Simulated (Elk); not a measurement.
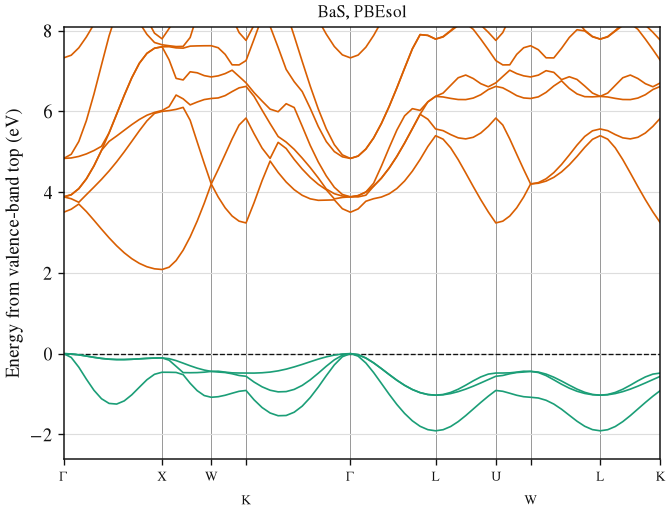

Band structure of rocksalt BaS, space group Fm-3m (No. 225), 2 atoms in the primitive cell (cubic a = 6.388 Å). Level of theory: PBEsol, all-electron APW+lo, no spin polarisation, no spin-orbit coupling, 7×7×7 k mesh, Fermi-Dirac smearing of 0.05 eV; code Elk 11.2.3 (patched build). Energies are counted from the top of the valence band. The path runs straight from each named point to the next.

A semiconductor. The gap along this path is 2.08 eV and indirect, from the valence-band top at Γ to the conduction-band bottom at X; the smallest direct gap is 2.19 eV, at X. Three bands meet at the valence-band top at Γ: it is triply degenerate (spin aside). The top valence band spans 1.0 eV and the lowest conduction band 3.3 eV. The direct gaps are 3.72 eV at K, 6.43 eV at L and 2.19 eV at X.

Spin-orbit coupling is left out, which matters for Ba. LDA, GGA and most meta-GGA functionals understate gaps.

The PBEsol band structure behind this (2 atoms in its input) took 10 s of wall time on 4 threads of Arm Neoverse V1. The command was `OMP_NUM_THREADS=4 elk`. The host was shared with other jobs.
